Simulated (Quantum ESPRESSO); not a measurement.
**Electronic-structure run, with input and output: CSO (part 1 of 2)**

The run: band-structure run of CSO (3 atoms in the cell). Method and program: Kohn-Sham DFT of a periodic cell, PBEsol, GBRV 1.5 PBEsol, no spin polarisation (Quantum ESPRESSO 7.5).

The structure derives from a Materials Project entry.

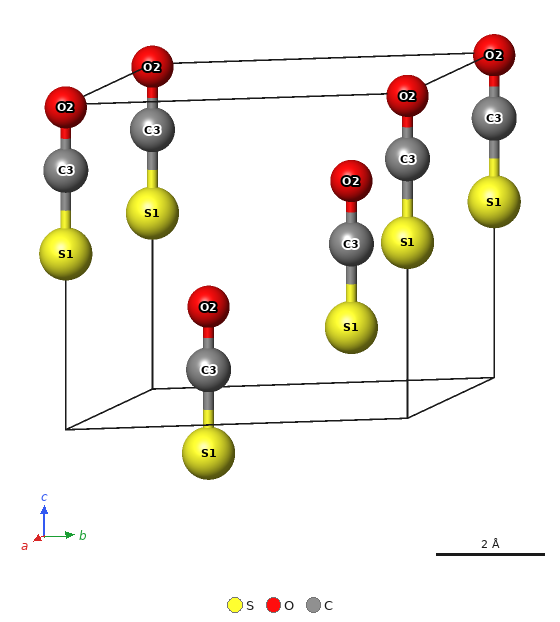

The input geometry (ball-and-stick view of the cell 3 times as large as that of the calculation, set on its symmetry axes, seen slightly off an axis; atoms are numbered from 1 in the order of the input). Near neighbours in the crystal (not all of them lie inside the picture): S has 1 C at 1.56 Å; O has 1 C at 1.18 Å; C has 1 O at 1.18 Å and 1 S at 1.56 Å.

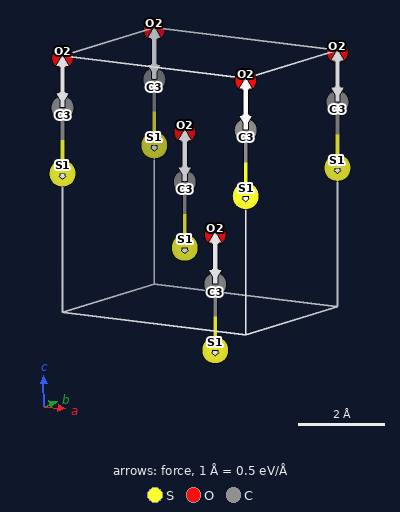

Forces on the atoms as white arrows (ball-and-stick view of the cell 3 times as large as that of the calculation, set on its symmetry axes, seen slightly off an axis; atoms are numbered from 1 in the order of the input). The largest act on C3 (0.64 eV/Å); O2 (0.56 eV/Å). The geometry is not a stationary point of this energy.

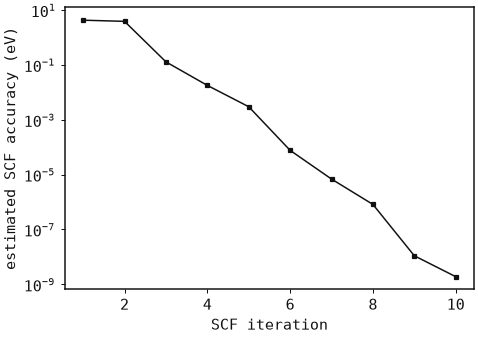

Convergence of the self-consistent field: estimated SCF accuracy against the iteration. The field takes 10 iterations in all.

The input that produced these results follows, with the program's output.

**Input file**
```
&CONTROL
  calculation = 'scf'
  prefix = 'pwscf'
  outdir = './tmp'
  pseudo_dir = './pseudo'
  tprnfor = .true.
  tstress = .true.
  disk_io = 'low'
/
&SYSTEM
  ibrav = 0
  celldm(1) = 8
  nat = 3
  ntyp = 3
  ecutwfc = 45
  ecutrho = 360
  nbnd = 14
  occupations = 'smearing'
  smearing = 'fd'
  degauss = 0.00367493
/
&ELECTRONS
  conv_thr = 6d-10
  electron_maxstep = 120
  mixing_beta = 0.5
/
ATOMIC_SPECIES
S     32.0600 s_pbesol_v1.4.uspp.F.UPF
O     15.9990 o_pbesol_v1.2.uspp.F.UPF
C     12.0110 c_pbesol_v1.2.uspp.F.UPF
CELL_PARAMETERS alat
  0.7780921394884   0.4492317061790   0.4779872263270
 -0.7780921394884   0.4492317061790   0.4779872263270
  0.0000000000000  -0.8984634123816   0.4779872263270
ATOMIC_POSITIONS crystal
S      0.5410040000    0.5410040000    0.5410040000
O      0.9914930000    0.9914930000    0.9914930000
C      0.7977030000    0.7977030000    0.7977030000
K_POINTS automatic
7 7 7 0 0 0
```

**File bands.in**
```
&CONTROL
  calculation = 'bands'
  prefix = 'pwscf'
  outdir = './tmp'
  pseudo_dir = './pseudo'
  disk_io = 'low'
  verbosity = 'high'
/
&SYSTEM
  ibrav = 0
  celldm(1) = 8
  nat = 3
  ntyp = 3
  ecutwfc = 45
  ecutrho = 360
  nbnd = 14
  occupations = 'smearing'
  smearing = 'fd'
  degauss = 0.00367493
/
&ELECTRONS
  conv_thr = 1d-08
  electron_maxstep = 120
  mixing_beta = 0.5
  diago_full_acc = .true.
  startingwfc = 'random'
/
ATOMIC_SPECIES
S     32.0600 s_pbesol_v1.4.uspp.F.UPF
O     15.9990 o_pbesol_v1.2.uspp.F.UPF
C     12.0110 c_pbesol_v1.2.uspp.F.UPF
CELL_PARAMETERS alat
  0.7780921394884   0.4492317061790   0.4779872263270
 -0.7780921394884   0.4492317061790   0.4779872263270
  0.0000000000000  -0.8984634123816   0.4779872263270
ATOMIC_POSITIONS crystal
S      0.5410040000    0.5410040000    0.5410040000
O      0.9914930000    0.9914930000    0.9914930000
C      0.7977030000    0.7977030000    0.7977030000
K_POINTS crystal
60
 0.0000000000  0.0000000000  0.0000000000 1
 0.0534595648 -0.0715404352  0.0534595648 1
 0.1069191296 -0.1430808704  0.1069191296 1
 0.1603786944 -0.2146213056  0.1603786944 1
 0.2138382592 -0.2861617408  0.2138382592 1
 0.2672978240 -0.3577021760  0.2672978240 1
 0.3207573888 -0.4292426112  0.3207573888 1
 0.3742169536 -0.5007830464  0.3742169536 1
 0.4276765184 -0.5723234816  0.4276765184 1
 0.5000000000 -0.5000000000  0.5000000000 1
 0.4855353037 -0.4144646963  0.4855353037 1
 0.4710706074 -0.3289293926  0.4710706074 1
 0.4566059111 -0.2433940889  0.4566059111 1
 0.4421412147 -0.1578587853  0.4421412147 1
 0.4276765184 -0.0723234816  0.4276765184 1
 0.4132118221  0.0132118221  0.4132118221 1
 0.3987471258  0.0987471258  0.3987471258 1
 0.3842824295  0.1842824295  0.3842824295 1
 0.3698177332  0.2698177332  0.3698177332 1
 0.3553530368  0.3553530368  0.3553530368 1
 0.3158693661  0.3158693661  0.3158693661 1
 0.2763856953  0.2763856953  0.2763856953 1
 0.2369020246  0.2369020246  0.2369020246 1
 0.1974183538  0.1974183538  0.1974183538 1
 0.1579346830  0.1579346830  0.1579346830 1
 0.1184510123  0.1184510123  0.1184510123 1
 0.0789673415  0.0789673415  0.0789673415 1
 0.0394836708  0.0394836708  0.0394836708 1
 0.0000000000  0.0000000000  0.0000000000 1
 0.0625000000 -0.0625000000  0.0000000000 1
 0.1250000000 -0.1250000000  0.0000000000 1
 0.1875000000 -0.1875000000  0.0000000000 1
 0.2500000000 -0.2500000000  0.0000000000 1
 0.3125000000 -0.3125000000  0.0000000000 1
 0.3750000000 -0.3750000000  0.0000000000 1
 0.4375000000 -0.4375000000  0.0000000000 1
 0.5000000000 -0.5000000000  0.0000000000 1
 0.5144646963 -0.4855353037 -0.0855353037 1
 0.5289293926 -0.4710706074 -0.1710706074 1
 0.5433940889 -0.4566059111 -0.2566059111 1
 0.5578587853 -0.4421412147 -0.3421412147 1
 0.5723234816 -0.4276765184 -0.4276765184 1
 0.6446469632 -0.3553530368 -0.3553530368 1
 0.6239831113 -0.3045883173 -0.3045883173 1
 0.6033192594 -0.2538235977 -0.2538235977 1
 0.5826554075 -0.2030588782 -0.2030588782 1
 0.5619915556 -0.1522941586 -0.1522941586 1
 0.5413277038 -0.1015294391 -0.1015294391 1
 0.5206638519 -0.0507647195 -0.0507647195 1
 0.5000000000  0.0000000000  0.0000000000 1
 0.5000000000 -0.0500000000  0.0500000000 1
 0.5000000000 -0.1000000000  0.1000000000 1
 0.5000000000 -0.1500000000  0.1500000000 1
 0.5000000000 -0.2000000000  0.2000000000 1
 0.5000000000 -0.2500000000  0.2500000000 1
 0.5000000000 -0.3000000000  0.3000000000 1
 0.5000000000 -0.3500000000  0.3500000000 1
 0.5000000000 -0.4000000000  0.4000000000 1
 0.5000000000 -0.4500000000  0.4500000000 1
 0.5000000000 -0.5000000000  0.5000000000 1
```

Launched with:
```bash
OMP_NUM_THREADS=1 mpirun -n 2 pw.x -nk 2 -in pw.in > pw.out
OMP_NUM_THREADS=1 mpirun -n 2 pw.x -nk 2 -in bands.in > bands.out
```

**What the program printed**
```
This program is part of the open-source Quantum ESPRESSO suite
     for quantum simulation of materials; please cite
         "P. Giannozzi et al., J. Phys.:Condens. Matter 21 395502 (2009);
         "P. Giannozzi et al., J. Phys.:Condens. Matter 29 465901 (2017);
         "P. Giannozzi et al., J. Chem. Phys. 152 154105 (2020);
          URL
     in publications or presentations arising from this work. More details at

     Message from routine setup:
     using ibrav=0 with symmetry is DISCOURAGED, use correct ibrav instead

     K-points division:     npool     =       2
     Subspace diagonalization in iterative solution of the eigenvalue problem:
     a serial algorithm will be used

     G-vector sticks info
     --------------------
     sticks:   dense  smooth     PW     G-vecs:    dense   smooth      PW
     Sum        1879     941    283                59219    20975    3537

     Using Slab Decomposition

     bravais-lattice index     =            0
     lattice parameter (alat)  =       8.0000  a.u.
     unit-cell volume          =     513.2618 (a.u.)^3
     number of atoms/cell      =            3
     number of atomic types    =            3
     number of electrons       =        16.00
     number of Kohn-Sham states=           14
     kinetic-energy cutoff     =      45.0000  Ry
     charge density cutoff     =     360.0000  Ry
     scf convergence threshold =      6.0E-10
     mixing beta               =       0.5000
     number of iterations used =            8  plain     mixing
     Exchange-correlation= SLA  PW   PSX  PSC
                           (   1   4  10   8   0   0   0)

     celldm(1)=   8.000000  celldm(2)=   0.000000  celldm(3)=   0.000000
     celldm(4)=   0.000000  celldm(5)=   0.000000  celldm(6)=   0.000000

     crystal axes: (cart. coord. in units of alat)
               a(1) = (   0.778092   0.449232   0.477987 )
               a(2) = (  -0.778092   0.449232   0.477987 )
               a(3) = (   0.000000  -0.898463   0.477987 )

     reciprocal axes: (cart. coord. in units 2 pi/alat)
               b(1) = (  0.642597  0.371004  0.697369 )
               b(2) = ( -0.642597  0.371004  0.697369 )
               b(3) = (  0.000000 -0.742008  0.697369 )

     PseudoPot. # 1 for S  read from file:
     s_pbesol_v1.4.uspp.F.UPF
     Pseudo is Ultrasoft + core correction, Zval =  6.0
     Generated by new atomic code, or converted to UPF format
     Using radial grid of  907 points,  6 beta functions with:
                l(1) =   0
                l(2) =   0
                l(3) =   1
                l(4) =   1
                l(5) =   2
                l(6) =   2
     Q(r) pseudized with  8 coefficients,  rinner =    1.300   1.300   1.300
                                                       1.300   1.300

     PseudoPot. # 2 for O  read from file:
     o_pbesol_v1.2.uspp.F.UPF
     Pseudo is Ultrasoft + core correction, Zval =  6.0
     Generated by new atomic code, or converted to UPF format
     Using radial grid of  737 points,  5 beta functions with:
                l(1) =   0
                l(2) =   0
                l(3) =   1
                l(4) =   1
                l(5) =   2
     Q(r) pseudized with  8 coefficients,  rinner =    0.900   0.900   0.900
                                                       0.900   0.900

     PseudoPot. # 3 for C  read from file:
     c_pbesol_v1.2.uspp.F.UPF
     Pseudo is Ultrasoft + core correction, Zval =  4.0
     Generated by new atomic code, or converted to UPF format
     Using radial grid of  721 points,  4 beta functions with:
                l(1) =   0
                l(2) =   0
                l(3) =   1
                l(4) =   1
     Q(r) pseudized with  8 coefficients,  rinner =    1.100   1.100   1.100

     atomic species   valence    mass     pseudopotential
     S                 6.00    32.06000     S ( 1.00)
     O                 6.00    15.99900     O ( 1.00)
     C                 4.00    12.01100     C ( 1.00)

      6 Sym. Ops. (no inversion) found

   Cartesian axes

     site n.     atom                  positions (alat units)
         1        S      tau(   1) = (  -0.0000000  -0.0000000   0.7757790  )
         2        O      tau(   2) = (   0.0000000  -0.0000000   1.4217630  )
         3        C      tau(   3) = (  -0.0000000  -0.0000000   1.1438755  )

     number of k points=    44  Fermi-Dirac smearing, width (Ry)=  0.0037
                       cart. coord. in units 2pi/alat
        k(    1) = (   0.0000000   0.0000000   0.0000000), wk =   0.0058309
        k(    2) = (   0.0000000  -0.1060011   0.0996241), wk =   0.0349854
        k(    3) = (   0.0000000  -0.2120022   0.1992482), wk =   0.0349854
        k(    4) = (   0.0000000  -0.3180033   0.2988723), wk =   0.0349854
        k(    5) = (  -0.0917996  -0.0530005   0.1992482), wk =   0.0349854
        k(    6) = (  -0.0917996  -0.1590016   0.2988723), wk =   0.0699708
        k(    7) = (  -0.0917996  -0.2650027   0.3984964), wk =   0.0699708
        k(    8) = (  -0.0917996   0.3710038  -0.1992482), wk =   0.0699708
        k(    9) = (  -0.0917996   0.2650027  -0.0996241), wk =   0.0699708
        k(   10) = (  -0.0917996   0.1590016   0.0000000), wk =   0.0349854
        k(   11) = (  -0.1835993  -0.1060011   0.3984964), wk =   0.0349854
        k(   12) = (  -0.1835993  -0.2120022   0.4981205), wk =   0.0699708
        k(   13) = (  -0.1835993   0.4240043  -0.0996241), wk =   0.0699708
        k(   14) = (  -0.1835993   0.3180033   0.0000000), wk =   0.0349854
        k(   15) = (  -0.2753989  -0.1590016   0.5977446), wk =   0.0349854
        k(   16) = (  -0.2753989   0.4770049   0.0000000), wk =   0.0349854
        k(   17) = (  -0.0000000  -0.0000000   0.2988723), wk =   0.0116618
        k(   18) = (  -0.0000000  -0.1060011   0.3984964), wk =   0.0349854
        k(   19) = (  -0.0000000  -0.2120022   0.4981205), wk =   0.0349854
        k(   20) = (  -0.0000000   0.4240043  -0.0996241), wk =   0.0349854
        k(   21) = (  -0.0000000   0.3180033   0.0000000), wk =   0.0349854
        k(   22) = (  -0.0000000   0.2120022   0.0996241), wk =   0.0349854
        k(   23) = (  -0.0917996  -0.0530005   0.4981205), wk =   0.0349854
        k(   24) = (  -0.0917996  -0.1590016   0.5977446), wk =   0.0699708
        k(   25) = (  -0.0917996   0.4770049   0.0000000), wk =   0.0699708
        k(   26) = (  -0.0917996   0.3710038   0.0996241), wk =   0.0699708
        k(   27) = (  -0.0917996   0.2650027   0.1992482), wk =   0.0699708
        k(   28) = (  -0.1835993  -0.1060011   0.6973687), wk =   0.0349854
        k(   29) = (  -0.1835993   0.5300054   0.0996241), wk =   0.0699708
        k(   30) = (  -0.1835993   0.4240043   0.1992482), wk =   0.0699708
        k(   31) = (  -0.1835993   0.3180033   0.2988723), wk =   0.0699708
        k(   32) = (   0.3671985   0.2120022  -0.4981205), wk =   0.0349854
        k(   33) = (   0.3671985   0.1060011  -0.3984964), wk =   0.0699708
        k(   34) = (   0.2753989   0.1590016  -0.2988723), wk =   0.0349854
        k(   35) = (  -0.0000000  -0.0000000   0.5977446), wk =   0.0116618
        k(   36) = (  -0.0000000  -0.1060011   0.6973687), wk =   0.0349854
        k(   37) = (  -0.0000000   0.5300054   0.0996241), wk =   0.0349854
        k(   38) = (  -0.0000000   0.4240043   0.1992482), wk =   0.0349854
        k(   39) = (  -0.0917996  -0.0530005   0.7969928), wk =   0.0349854
        k(   40) = (  -0.0917996   0.5830060   0.1992482), wk =   0.0699708
        k(   41) = (  -0.0917996   0.4770049   0.2988723), wk =   0.0699708
        k(   42) = (   0.4589982   0.2650027  -0.3984964), wk =   0.0349854
        k(   43) = (   0.0000000   0.0000000   0.8966169), wk =   0.0116618
        k(   44) = (   0.0000000   0.6360065   0.2988723), wk =   0.0349854

     Dense  grid:    59219 G-vectors     FFT dimensions: (  50,  50,  50)

     Smooth grid:    20975 G-vectors     FFT dimensions: (  36,  36,  36)

     Initial potential from superposition of free atoms

     starting charge      15.9999, renormalised to      16.0000
     Starting wfcs are   12 randomized atomic wfcs +    2 random wfcs

     Self-consistent Calculation

     iteration #  1     ecut=    45.00 Ry     beta= 0.50
     Davidson diagonalization with overlap
     ethr =  1.00E-02,  avg # of iterations =  6.8

     total energy              =     -67.56479963 Ry
     estimated scf accuracy    <       0.31513294 Ry

     iteration #  2     ecut=    45.00 Ry     beta= 0.50
     Davidson diagonalization with overlap
     ethr =  1.97E-03,  avg # of iterations =  2.1

     total energy              =     -67.61748423 Ry
     estimated scf accuracy    <       0.28492734 Ry
```

A run of the PBEsol band structure behind this (3 atoms in its input) took 32 s of wall time on 2 MPI ranks of Arm Neoverse V2. The host was shared with other jobs.
